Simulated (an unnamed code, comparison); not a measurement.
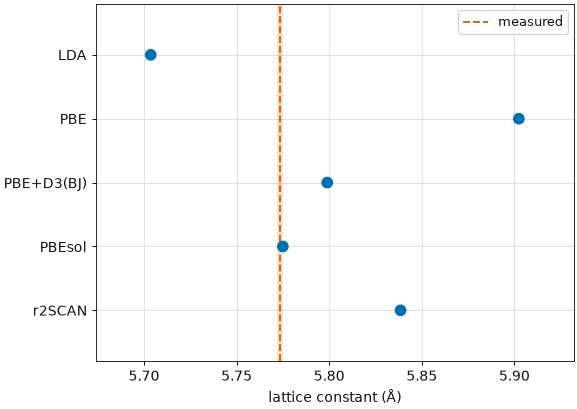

The picture above shows the lattice constant a (P-42m, standard setting) by several levels of theory beside the measured value for AgIn₅Se₈ (tetragonal P-42m), space group P-42m (No. 111).

Computed with the unnamed code: density functional and related methods for the ideal system with static nuclei, beside a published experiment.

- measurement temperature: 293 K

The measurement: single-crystal XRD; melt and slow-cooled single crystal.

Settings: LDA: 420 eV, k mesh 6×6×4, own relaxed cell; PBE: 420 eV, k mesh 6×6×4, own relaxed cell; PBE+D3(BJ): 420 eV, k mesh 6×6×4, own relaxed cell; PBEsol: 420 eV, k mesh 6×6×4, own relaxed cell; r2SCAN: 500 eV, k mesh 6×6×4, own relaxed cell.

### What is the measured value?

The measured value is 5.7733 ± 0.0015 Å.

### Which level comes nearest, and how far is each from the measurement?

Nearest: PBEsol. From nearest to farthest: PBEsol 5.775 (under 0.05 % off); PBE+D3(BJ) 5.799 (+0.4 %); r2SCAN 5.839 (+1.1 %); LDA 5.704 (−1.2 %); PBE 5.902 (+2.2 %) (values in Å).

Caveats: about the measurement and the calculation: same quantity in the same setting; measured at 293 K, computed for static nuclei.

The computed values:

| source | lattice constant (Å) |
| --- | --- |
| LDA | 5.704 |
| PBE | 5.902 |
| PBE+D3(BJ) | 5.799 |
| PBEsol | 5.775 |
| r2SCAN | 5.839 |
| measured | 5.773 |

Wall times with 14 atoms in the input, where recorded: PBE single point, 6.4 s; PBE cell relaxation (2 runs), 22 to 53 s each; LDA cell relaxation, 70 s; PBEsol cell relaxation, 80 s; PBE+D3(BJ) cell relaxation, 85 s; r2SCAN cell relaxation, 2.1 min. They ran on 8 threads of Intel Xeon Platinum 8581C (Emerald Rapids). This isn't a like-for-like benchmark. The hosts were shared, and the unnamed code was a development build.
